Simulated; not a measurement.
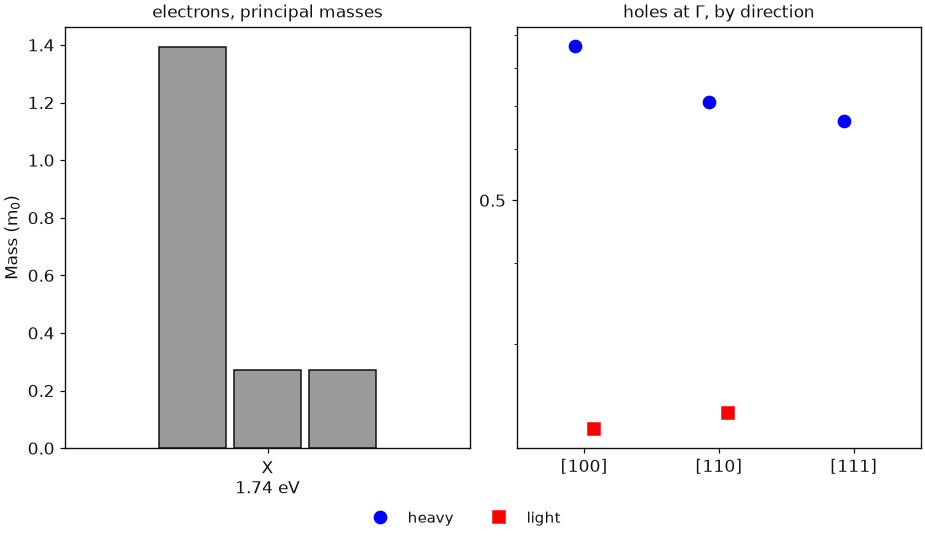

Effective masses at the band extrema of rocksalt CaSe, space group Fm-3m, 2 atoms in the primitive cell, in a cell relaxed beforehand (cubic a = 5.869 Å), in units of the free-electron mass, from finite differences of the levels. Left, the three principal masses of each conduction valley, with its energy above the valence top; right, the masses of the bands that meet at the valence top. The light hole along [111] is left out. Each mass comes from the mean inverse mass of a pair of spin states, which spin-orbit coupling splits away from the extremum where the crystal has no centre of inversion.

PBEsol, all-electron LAPW, spin-orbit coupling, no magnetisation, 8×8×8 k mesh, fixed occupations.

Hole masses: heavy 0.867 and light 0.221 along [100], heavy 0.663 along [111].

> Estimate the light-hole mass along [111] from the Luttinger form.

Along [100] the inverse masses are γ1 ∓ 2γ2, so γ1 = 2.84 and γ2 = 0.84. Along [111] they are γ1 ∓ 2γ3 and add up to 2γ1, which gives a light mass of 0.24. The run gives 0.24, and γ3 = 0.66.

> What are the masses of the lowest valley?

It lies at X, 1.74 eV above the valence top, with one mass of 1.39 and two of 0.27. Its 3 equivalent valleys give a density-of-states mass N^(2/3) (m1 m2 m3)^(1/3) = 0.971, and averaged over them a conductivity mass 3/(1/m1 + 1/m2 + 1/m3) = 0.37.

Not shown: a further valence band at Γ, 0.419 eV under the top.

LDA, GGA and most meta-GGA functionals understate gaps. An understated gap makes light masses too light.

Cost: the run behind this (2 atoms in its input) took 36 s of wall time on one thread of Arm Neoverse V1, with a peak memory of 0.35 GiB. The command was `dft run input.yaml --threads 1 --pin off --max-ram 3072MiB --backend cpu --events-out ev --progress --plain --runs-dir out`. The host was shared, and the program was a development build.
